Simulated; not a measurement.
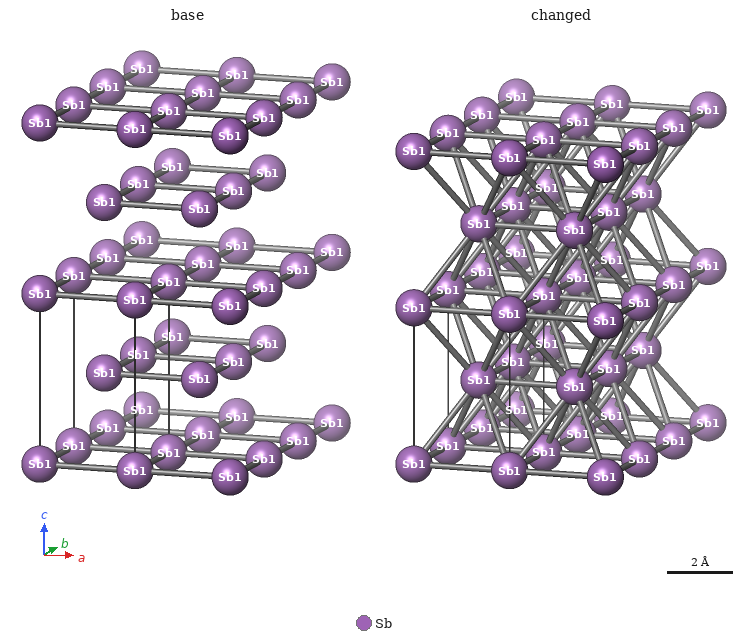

Left: a symmetric starting cell of Sb. Right: the same structure after one change, at the same scale. A ball-and-stick model of the conventional cell (2 times the calculation's cell), repeated 2 × 3 × 2 with one cell outlined, seen slightly off an axis. Lengths and directions refer to the drawn axes.

Level of theory: DFT PBE, scalar-relativistic, plane waves, PAW. (plane-wave cutoff 420 eV; k-point mesh 18 × 18 × 18; occupations gaussian; smearing width 0.1 eV; no spin polarisation)

> What was changed?

The cell is strained by −8.3 % along c and +0.7 % across it (volume −7.1 %), the atoms keeping their fractional coordinates. No relaxation follows. The starting cell wasn't computed here and needn't be at equilibrium, so the pressure needn't be due to the change alone.

> How do the computed properties respond?

The pressure is 7.0 GPa (not all of it need come from the change, since the unchanged cell can be under pressure at this level too). The principal stresses (compression positive) are 7.2 GPa along c and 6.8 GPa across it. All forces vanish by symmetry. Among the bonded contacts that change: Sb–Sb 3.511 → 3.349 Å, Sb–Sb 3.153 → 3.174 Å. The space group stays I4/mmm (No. 139).

Time and hardware: the PBE single point behind this took 6.4 s on one thread (processor not recorded). The program was a development build.
